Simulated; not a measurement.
Band-structure calculation, with input and output: Ti3Sn

Ti3Sn (P6₃/mmc, 8 atoms in the cell), computed with DFT PBEsol, scalar-relativistic, plane waves, PAW, no spin polarisation.

The structure derives from a Materials Project entry. Figures and captions count atoms from 1; the log counts them from 0 in places.

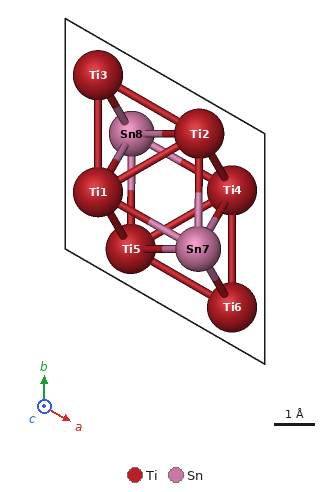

Figure 1. The structure as given in the input (ball-and-stick view of the cell of the calculation, along the c axis; atoms are numbered from 1 in the order of the input). Near neighbours in the crystal (not all of them lie inside the picture): Ti has 4 Sn at 2.91 to 2.92 Å and 8 Ti at 2.88 to 2.96 Å; Sn has 12 Ti at 2.91 to 2.92 Å.

**Input file**
```yaml
crystal:
  lattice:
    - [5.8393348567, 0.0, 0.0]
    - [-2.9196674284, 5.0570123271, 0.0]
    - [0.0, 0.0, 4.7003421376]
  atoms:
    - { symbol: Ti, position: [0.1641639949, 0.3283279897, 0.75] }
    - { symbol: Ti, position: [0.6716720103, 0.8358360051, 0.75] }
    - { symbol: Ti, position: [0.1641639949, 0.8358360051, 0.75] }
    - { symbol: Ti, position: [0.8358360051, 0.6716720103, 0.25] }
    - { symbol: Ti, position: [0.3283279897, 0.1641639949, 0.25] }
    - { symbol: Ti, position: [0.8358360051, 0.1641639949, 0.25] }
    - { symbol: Sn, position: [0.6666666667, 0.3333333333, 0.75] }
    - { symbol: Sn, position: [0.3333333333, 0.6666666667, 0.25] }
basis:
  ecutwfc: 420
kpoints:
  mp_grid: { grid: [6, 6, 8] }
  band_path:
    path:
      - [[0.0, 0.0, 0.0], [0.5, 0.0, 0.0], [0.33333333, 0.33333333, 0.0], [0.0, 0.0, 0.0], [0.0, 0.0, 0.5], [0.5, 0.0, 0.5], [0.33333333, 0.33333333, 0.5], [0.0, 0.0, 0.5]]
      - [[0.5, 0.0, 0.5], [0.5, 0.0, 0.0]]
      - [[0.33333333, 0.33333333, 0.5], [0.33333333, 0.33333333, 0.0]]
    npoints: 14
hamiltonian:
  xc: pbesol
scf:
  occupations: { method: gaussian, width: 0.1 }
  n_extra_bands: 20
output:
  forces: true
  stress: true
  eigenvalues: true
  populations: true
  dos: { projected: true, de: 0.02, nscf_kmesh: { grid: [9, 9, 12] } }
  bader: true
  write_density: true
  write_potential: true
  elf: true
  volumetric_format: npy
```

Launched with:
```bash
dft run input.yaml --threads 2 --pin off --max-ram 5120MiB --backend cpu --events-out ev --progress --plain --runs-dir out
```

**The program's output**
```
scf.n_extra_bands = 20 over 50 filled bands (N_el = 100.0): the run solves 70 bands
Engine: dft, x86_64-unknown-linux-gnu
Pseudopotentials: kind: paw
Pseudopotential: Ti, paw, valence charge 12, recommended cutoff 420 eV (normal), Ti.paw
Pseudopotential: Sn, paw, valence charge 14, recommended cutoff 420 eV (normal), Sn.paw
Functional definition: PBEsol
  exchange = pbesol_x
  correlation = pbesol_c
Crystal: 8 atoms, lattice volume = 138.799 Å³
Basis set: ecut = 420 eV, 2691 PW (Γ), exchange–correlation on 80×80×64 points (8 copies of the dense FFT grid, shifted against one another)
Bands: 70, of which v1, the nominal top of the filled ones, is band 50 counted from 1 (49 counted from 0)
Symmetry: 24 space group operations
Space group: P63/mmc (ITA 194), of the structure as read, at distance tolerance 5.2e-5 Å
k-points: 35 of 288
Non-local potential: Ti, projectors of the file, l = 0: 3, l = 1: 2, l = 2: 3, l = 3: 1
Non-local potential: Sn, projectors of the file, l = 0: 2, l = 1: 2, l = 2: 2, l = 3: 2
PAW form: soft (Blöchl's): semilocal exchange-correlation on the pseudo side does not see the compensation charge
PAW frozen core: Ti, regenerated for the run's functional, and the local potential with it (the file was generated under x = pbe(κ = 0.804, μ = 0.2195149727645171), c = pbe(β = 0.06672455060314922))
PAW frozen core: Sn, regenerated for the run's functional, and the local potential with it (the file was generated under x = pbe(κ = 0.804, μ = 0.2195149727645171), c = pbe(β = 0.06672455060314922))
PAW one-centre angular grid: Ti, 590 points (default); XC on 64 Gauss nodes
PAW one-centre angular grid: Sn, 590 points (default); XC on 64 Gauss nodes
Initial density: superposition of atomic densities (neutral atoms: chi_scale 0, normalization atom), corrected by the library's trained network
Initial wavefunctions: pseudopotential atomic-orbital guess
Functional: x = pbesol(κ = 0.804, μ = 0.12345679012345678), c = pbesol(β = 0.046)
SCF iter   1: F=—  HF=-26745.769743 eV  |F-HF|=—  |Δ(HF+E_count)|=         —  Δρ=8.24e-3  dr2=8.48e-2  ethr=1.77e-3  ⟨swp⟩=6.0  Hψ=9964  notcnv=0
preconditioner: auto → Kerker (q_TF=auto, 2.583 Å⁻¹)  [metal: Δε(μ)=0.016 eV  Ē_g=11.631 eV  σ=0.100 eV  W_gap=0.09  n_scr=44 (ndim 8)  ℏωp=22.7 eV  f_vac=0.000  D(μ)=8.96/eV (n_scr^D=82)]
SCF iter   2: F=—  HF=-26745.747091 eV  |F-HF|=—  |Δ(HF+E_count)|=   2.27e-2  Δρ=3.30e-3  dr2=1.56e-2  ethr=8.48e-5  ⟨swp⟩=2.1  Hψ=3516  notcnv=0  defer=354
SCF iter   3: F=—  HF=-26745.743066 eV  |F-HF|=—  |Δ(HF+E_count)|=   4.02e-3  Δρ=5.79e-4  dr2=6.70e-4  ethr=1.56e-5  ⟨swp⟩=2.0  Hψ=2650  notcnv=0  defer=354
SCF iter   4: F=—  HF=-26745.742980 eV  |F-HF|=—  |Δ(HF+E_count)|=   8.60e-5  Δρ=1.04e-4  dr2=3.42e-5  ethr=6.70e-7  ⟨swp⟩=2.0  Hψ=2671  notcnv=0  defer=354
SCF iter   5: F=—  HF=-26745.742962 eV  |F-HF|=—  |Δ(HF+E_count)|=   1.88e-5  Δρ=2.17e-5  dr2=1.63e-6  ethr=3.42e-8  ⟨swp⟩=2.0  Hψ=2603  notcnv=0  defer=354
SCF iter   6: F=-26745.742961 eV  HF=-26745.742961 eV  |F-HF|=4.67e-8  |Δ(HF+E_count)|=   3.40e-7  Δρ=6.60e-6  dr2=6.78e-8  ethr=1.00e-10  ⟨swp⟩=11.4  Hψ=16050  notcnv=0
SCF 1 converged in 6 iterations: F = -26745.742961 eV  dr2 = 6.78e-8
  greatest PAW one-centre occupation: 0.999 electrons in one spin orbital (limit 2), on the Ti atom at site 5 (counted from 0), in its partial waves of l = 0
NSCF: frozen V_eff on 129 k-points
NSCF: frozen V_eff on 84 k-points
SCF converged after 6 iterations
Free energy (F): -26745.742961 eV
Harris-Foulkes:  -26745.742961 eV  (|F-HF|=4.67e-8)
Internal energy: -26745.697588 eV  (E = F + TS)
E sigma→0 (E₀):  -26745.720275 eV
Entropy (-TS):   -0.045373 eV (-5.672 meV/atom)
Fermi energy:    14.525587 eV
--- Per-component energies (eV) ---
  E_band       = -911.765193
  E_kinetic    = 2021.315538
  E_local      = -5915.673772  (includes V_loc(G=0)·N_el)
  E_nonlocal   = 0.006933
  E_hartree    = 2828.838404
  E_xc         = -1342.629310
  E_vxc        = -928.873369  (∫ρ·V_xc dr)
  E_paw        = -14273.878867  (= ΣΔE_a)
  E_vpaw       = -1746.224314  (= ΣTr[D̂ρ^β])
  E_aug_tail   = 0.000691  (compensation charges beyond the density's cutoff)
  E_ewald      = -10065.083190
  E_core_change = 1.405985  (= ΣΔE_core)
  E_smearing   = -0.045373  (= −TS)
  E_closure    = 0.000000  (closes the sum)
  Σ components = -26745.742961   (vs F -26745.742961, Δ=0.00e0)
--- Forces (eV/Å), atoms counted from 1 ---
  atom   1  Ti     0.00000000    -0.00151232     0.00000000
  atom   2  Ti     0.00130970     0.00075616    -0.00000000
  atom   3  Ti    -0.00130970     0.00075616     0.00000000
  atom   4  Ti    -0.00000000     0.00151232    -0.00000000
  atom   5  Ti    -0.00130970    -0.00075616     0.00000000
  atom   6  Ti     0.00130970    -0.00075616     0.00000000
  atom   7  Sn    -0.00000000    -0.00000000    -0.00000000
  atom   8  Sn    -0.00000000     0.00000000     0.00000000
  max |Σ_I F_I| component: 7.95e-18 eV/Å
--- Stress (GPa, compression-positive) ---
        0.031350       0.000000       0.000000
        0.000000       0.031350       0.000000
        0.000000       0.000000       0.025292
  P = ⅓ Tr σ = 0.0293 GPa (0.293 kbar)
--- Band table (eV; the first three rows and the last of 35) ---
  k-point 0: bands = ["-42.0000", "-41.9146", "-41.9146", "-41.9041", "-41.8682", "-41.8682", "-18.6211", "-18.5658", "-18.4965", "-18.4965", "-18.4409", "-18.4371", "-18.4371", "-18.4306", "-18.4306", "-18.3296", "-18.1885", "-18.1885", "-18.1596", "-18.1132", "-18.0570", "-18.0570", "-18.0447", "-18.0447", "-6.4095", "-6.4095", "-6.4007", "-6.4007", "-6.3947", "-6.3904", "-6.3904", "-6.3851", "-6.3648", "-6.3648", "4.8322", "7.0083", "11.3310", "11.3310", "11.3498", "11.7994", "11.7994", "12.0345", "12.5519", "13.1585", "13.1585", "13.2459", "13.5067", "13.5067", "13.5828", "14.0305", "14.9088", "14.9756", "14.9756", "15.0142", "15.0142", "16.2634", "16.2634", "16.5000", "16.5000", "16.5011", "16.6844", "16.6844", "16.9422", "16.9422", "17.0634", "17.9101", "17.9744", "17.9744", "18.0424", "18.1284"]
  k-point 1: bands = ["-41.9963", "-41.9128", "-41.9128", "-41.9077", "-41.8699", "-41.8699", "-18.6121", "-18.5643", "-18.5299", "-18.5299", "-18.4547", "-18.4547", "-18.4359", "-18.3850", "-18.3850", "-18.3232", "-18.1818", "-18.1818", "-18.1662", "-18.1299", "-18.0569", "-18.0569", "-18.0456", "-18.0456", "-6.4093", "-6.4093", "-6.4034", "-6.4034", "-6.3940", "-6.3875", "-6.3875", "-6.3851", "-6.3659", "-6.3659", "4.9306", "6.9600", "11.3099", "11.3783", "11.3783", "11.7010", "11.9144", "11.9144", "12.3980", "13.2133", "13.2133", "13.3706", "13.3706", "13.5275", "13.7165", "14.0852", "14.9074", "14.9074", "14.9944", "15.0104", "15.0104", "16.2771", "16.2771", "16.3609", "16.3609", "16.3827", "16.7122", "16.7122", "16.8727", "16.8727", "17.0018", "17.8290", "17.9475", "18.0681", "18.0681", "18.1210"]
  k-point 2: bands = ["-41.9860", "-41.9182", "-41.9078", "-41.9078", "-41.8750", "-41.8750", "-18.5903", "-18.5652", "-18.5652", "-18.5607", "-18.4950", "-18.4950", "-18.4175", "-18.3152", "-18.3152", "-18.3050", "-18.1848", "-18.1764", "-18.1721", "-18.1721", "-18.0568", "-18.0568", "-18.0481", "-18.0481", "-6.4091", "-6.4091", "-6.4073", "-6.4073", "-6.3922", "-6.3851", "-6.3830", "-6.3830", "-6.3689", "-6.3689", "5.2112", "6.8041", "11.0222", "11.1614", "11.5241", "11.5241", "12.2445", "12.2445", "12.4611", "13.0206", "13.0206", "13.3593", "13.3593", "13.8286", "13.9011", "14.2377", "14.7426", "14.7426", "14.8852", "14.8852", "15.2463", "16.1257", "16.1816", "16.1816", "16.2240", "16.2240", "16.6865", "16.6865", "16.8237", "16.8571", "16.8571", "17.3723", "17.9575", "18.0999", "18.1351", "18.1351"]
  k-point 34: bands = ["-41.9267", "-41.9267", "-41.9170", "-41.9170", "-41.8914", "-41.8914", "-18.5560", "-18.5560", "-18.5136", "-18.5136", "-18.4509", "-18.4509", "-18.3313", "-18.3313", "-18.2480", "-18.2480", "-18.2203", "-18.2203", "-18.2110", "-18.2110", "-18.1705", "-18.1705", "-18.0829", "-18.0829", "-6.3979", "-6.3979", "-6.3944", "-6.3944", "-6.3827", "-6.3827", "-6.3794", "-6.3794", "-6.3776", "-6.3776", "6.6519", "6.6519", "9.8000", "9.8000", "10.8469", "10.8469", "12.5557", "12.5557", "12.5785", "12.5785", "13.7475", "13.7475", "13.9232", "13.9232", "14.1858", "14.1858", "14.8561", "14.8561", "15.0627", "15.0627", "15.2230", "15.2230", "16.0472", "16.0472", "16.1573", "16.1573", "16.5792", "16.5792", "16.8236", "16.8236", "17.0068", "17.0068", "17.3488", "17.3488", "17.7115", "17.7115"]
--- Löwdin populations: 8 sites ---
  site symbol       q [e]
     0     Ti     11.6786
     1     Ti     11.6786
     2     Ti     11.6786
     3     Ti     11.6786
     4     Ti     11.6786
     5     Ti     11.6786
     6     Sn     14.6237
     7     Sn     14.6237
  spilling = 0.006813 (of n_electrons = 100.000000)
--- Bader charges: 8 sites ---
  site symbol  charge [e]  shift [e]
     0     Ti      0.4985     0.0018
     1     Ti      0.4985     0.0018
     2     Ti      0.4985     0.0018
     3     Ti      0.4985     0.0018
     4     Ti      0.4985     0.0018
     5     Ti      0.4985     0.0018
     6     Sn     -1.4955     0.0054
     7     Sn     -1.4955     0.0054
  estimated error of the sums over rays = 6.5e-4 e
```

**File bader_charges.tsv**
```
# site	symbol	x_ang	y_ang	z_ang	partial_charge_e	electrons	volume_ang3	relative_density_drop	shared_charge_e	partial_wave_shift_e
# quadrature_error_electrons = 6.5e-4
0	Ti	0.0000	1.6604	3.5253	0.49851	21.50149	14.39	-	0.49851	0.00180
1	Ti	1.4818	4.2268	3.5253	0.49851	21.50149	14.39	-	0.49851	0.00180
2	Ti	-1.4818	4.2268	3.5253	0.49846	21.50154	14.39	-	0.49846	0.00180
3	Ti	2.9197	3.3967	1.1751	0.49852	21.50148	14.39	-	0.49852	0.00180
4	Ti	1.4379	0.8302	1.1751	0.49851	21.50149	14.39	-	0.49851	0.00180
5	Ti	4.4014	0.8302	1.1751	0.49848	21.50152	14.39	-	0.49848	0.00180
6	Sn	2.9197	1.6857	3.5253	-1.49550	51.49550	26.23	-	-1.49550	0.00540
7	Sn	0.0000	3.3713	1.1751	-1.49550	51.49550	26.23	-	-1.49550	0.00540
```

**File populations.tsv**
```
# site	symbol	l	j	q
# orbitals = lowdin
# n_electrons = 100.000000
# spilling = 0.006813
0	Ti	0_3S	-	1.914126
0	Ti	0_4S	-	0.723937
0	Ti	1_3P	-	5.987982
0	Ti	2_3D	-	3.052508
1	Ti	0_3S	-	1.914126
1	Ti	0_4S	-	0.723937
1	Ti	1_3P	-	5.987982
1	Ti	2_3D	-	3.052508
2	Ti	0_3S	-	1.914126
2	Ti	0_4S	-	0.723937
2	Ti	1_3P	-	5.987982
2	Ti	2_3D	-	3.052508
3	Ti	0_3S	-	1.914126
3	Ti	0_4S	-	0.723937
3	Ti	1_3P	-	5.987982
3	Ti	2_3D	-	3.052508
4	Ti	0_3S	-	1.914126
4	Ti	0_4S	-	0.723937
4	Ti	1_3P	-	5.987982
4	Ti	2_3D	-	3.052508
5	Ti	0_3S	-	1.914126
5	Ti	0_4S	-	0.723937
5	Ti	1_3P	-	5.987982
5	Ti	2_3D	-	3.052508
6	Sn	0_5S	-	1.364123
6	Sn	1_5P	-	3.275140
6	Sn	2_4D	-	9.984436
7	Sn	0_5S	-	1.364123
7	Sn	1_5P	-	3.275140
7	Sn	2_4D	-	9.984436
```

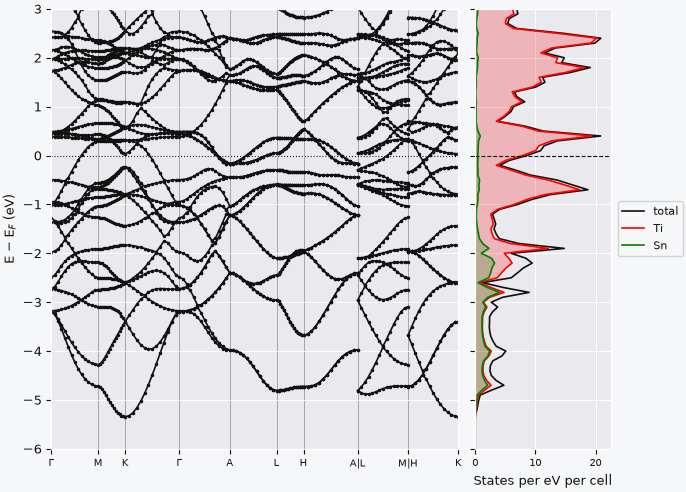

Figure 2. Band structure along Γ–M–K–Γ–A–L–H–A|L–M|H–K and density of states (projected on Löwdin-orthogonalised atomic shells), with energies from the Fermi level. Bands cross the Fermi level: a metal at this level of theory.

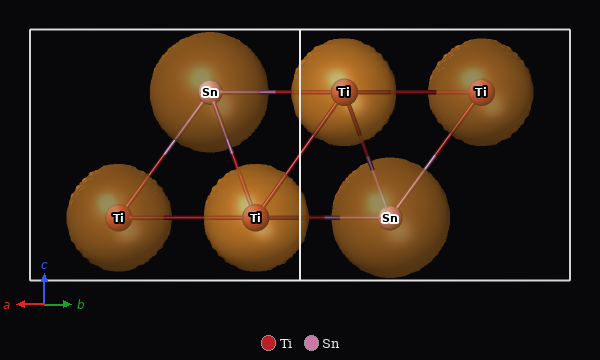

Figure 3. Isosurface of the valence electron density at 0.4 e/Å³ (orange), seen along [110]. Sticks mark near contacts. The outline is the cell set on symmetry axes. At this value the density breaks into separate islands; it holds about 75 % of the electrons treated as valence (semicore included). It is pinched off along the Ti–Ti (2.88 Å), Ti–Sn (2.91 Å) and Ti–Ti (2.96 Å) contacts. On the grid the lowest density along these lines, outside the cores, is 0.2 e/Å³ (Ti–Ti, 2.88 Å), 0.21 e/Å³ (Ti–Sn, 2.91 Å) and 0.19 e/Å³ (Ti–Ti, 2.96 Å). In a PAW calculation such maps are meaningful between the atoms, not at the nuclei.

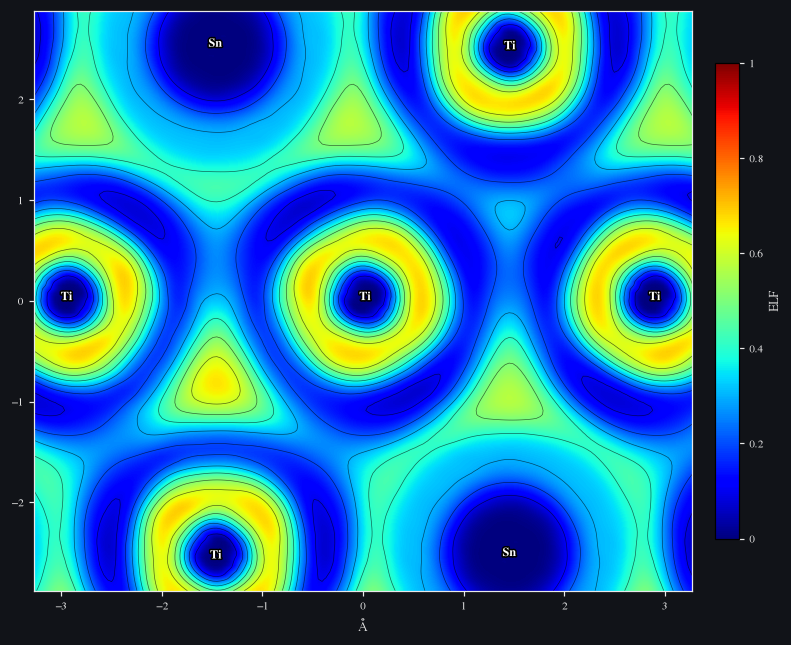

Figure 4. ELF on the (001) plane of the conventional cell. The section cuts through Ti and Sn sites. Ti–Ti (2.88 Å): the ELF is about 0.25 at the midpoint; no localised pair between them. Ti–Sn (2.92 Å): the ELF is about 0.35 at the midpoint, which marks a largely ionic contact. Ti–Ti (2.96 Å): the ELF is about 0.30 at the midpoint (no shared electron pair). The strong features right at Ti lie inside the PAW spheres (semicore, d or f shells) and say nothing about bonding.

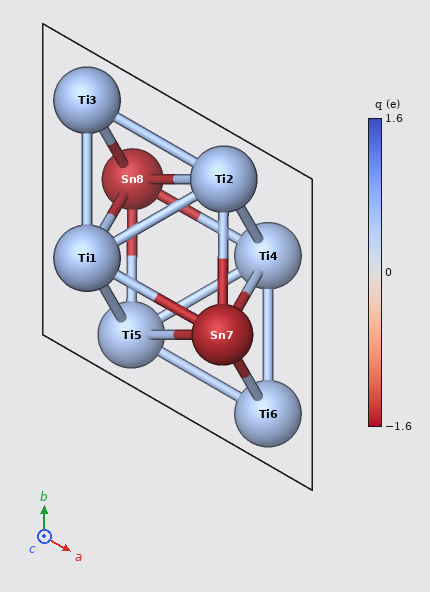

Figure 5. Bader charges, as the colour of each atom (ball-and-stick view of the cell of the calculation, along the c axis; atoms are numbered from 1 in the order of the input). By element: Ti +0.50 and Sn −1.50 e.

**Summary**

| quantity | value |
| --- | --- |
| outcome | converged |
| space group (tolerance 0.01 Å) | P6₃/mmc (194) |
| electrons treated | 100 |
| free energy | −26745.7430 eV |
| Fermi energy | 14.526 eV |
| gap on the k-point mesh | none (metallic) |
| pressure | 0.03 GPa |
| largest force (length of the vector) | 0.002 eV/Å |
| hardware | 2 threads of Intel Xeon (Emerald Rapids), 32 GiB of memory available, shared host |
| wall time | 45 s (CPU time 89 s) |
| peak memory | 0.98 GiB |
